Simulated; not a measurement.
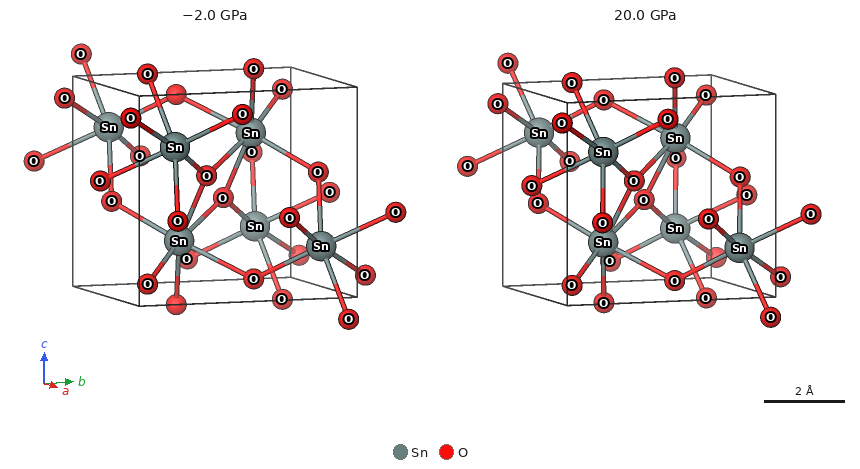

A crystal of SnO₂ (set up in Pbcn), relaxed (cell and atoms) at several target pressures. The picture shows the first and the last member. Style: ball-and-stick. Shown: the cell of the calculation, slightly off an axis.

Computed with an electronic-structure code: DFT PBE, scalar-relativistic, plane waves, PAW. Settings: plane-wave cutoff 420 eV; k-point mesh 6 × 6 × 6; occupations gaussian; smearing width 0.02 eV; no spin polarisation; cell and atoms relaxed; force threshold 0.008 eV/Å.

```
pressure (GPa)  volume (Å³/atom)  a (Å)  b (Å)  c (Å)  band gap (eV)
          −2.0            12.490  4.809  5.851  5.326           0.86
           0.0            12.333  4.789  5.824  5.306           0.99
           2.0            12.187  4.770  5.799  5.287           1.11
           5.0            11.993  4.746  5.764  5.261           1.28
          10.0                 ?      ?      ?      ?              ?
          20.0            11.188  4.666  5.598  5.140           1.97
```

Estimate the missing row from the others, and compare with the calculation.

Answer. Murnaghan's form V = V₀(1 + B′P/B₀)^(−1/B′), with V₀ = 12.333 Å³ from the row at zero pressure, fits the other rows with B₀ = 166 GPa and B′ = 4.18 (largest miss 0.005 Å³). At 10.0 GPa it gives 12.333 × (1 + 4.18 × 10.0/166)^(−1/4.18) = 11.688 Å³ per atom. The calculation gives 11.697 Å³/atom (a = 4.712 Å, b = 5.707 Å, c = 5.219 Å). The estimate is 0.009 Å³/atom too low. For the gap a parabola through the rows 0.0, 2.0, 5.0 gives 1.54 eV, and the calculation 1.53 eV (semilocal gaps, lower than measured ones as a rule). From the first member to the last: O–Sn 2.074 → 1.997 Å, O–Sn 2.143 → 2.082 Å, O–Sn 2.094 → 2.040 Å.

The whole series:

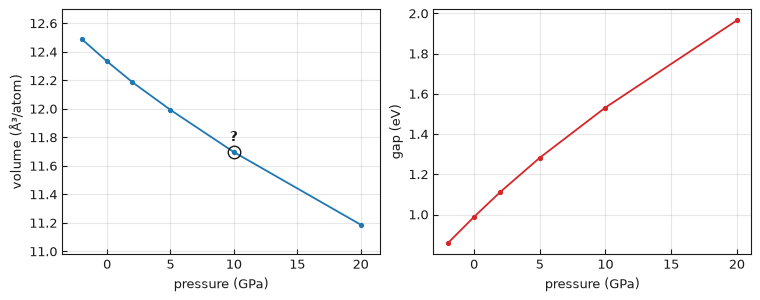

Cost: 6 of the runs behind this (inputs of 12 atoms) took 1.7 to 2.9 min of wall time each (median 1.9 min), on 2 threads of Intel Xeon at 2.7 GHz. Among them: PBE cell relaxation, 2.9 min. Launch command: `dft run input.yaml --threads 2 --pin off --max-ram 5120MiB --backend cpu --events-out ev --progress --plain --runs-dir out`. The hosts were shared, and the program was a development build.
